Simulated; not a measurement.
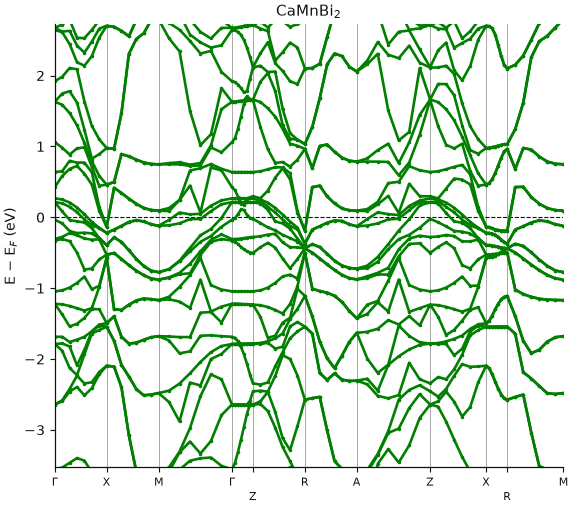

Band structure. Energies are counted from the Fermi level. The path runs straight from each named point to the next.

### Which Bravais lattice do the labels of the path belong to?

A primitive tetragonal lattice: the path Γ–X–M–Γ–Z–R–A–Z–X–R–M runs through the special points of its Brillouin zone.

The material is CaMnBi₂, space group P4/nmm, 8 atoms in the cell.

Level of theory: DFT with PBE, PAW plane waves, no spin polarisation, 8×8×3 k mesh.

### Does this material conduct, going by its bands?

A metal: 6 bands cross the Fermi level along this path.

The run has no spin polarisation, so a magnetic state may lie lower. The atoms aren't at rest in this cell (largest force 1.6 eV/Å), so the relaxed material can differ. The cell is at −6 GPa in this functional. Spin-orbit coupling is left out, which matters for Bi.

Cost: the run behind this (8 atoms in its input) took 1.8 min of wall time on one thread (processor not recorded). Command: `dft run input.yaml --threads 1 --pin off --max-ram 2560MiB --backend cpu --events-out ev --progress --plain --runs-dir out`. The program was a development build.
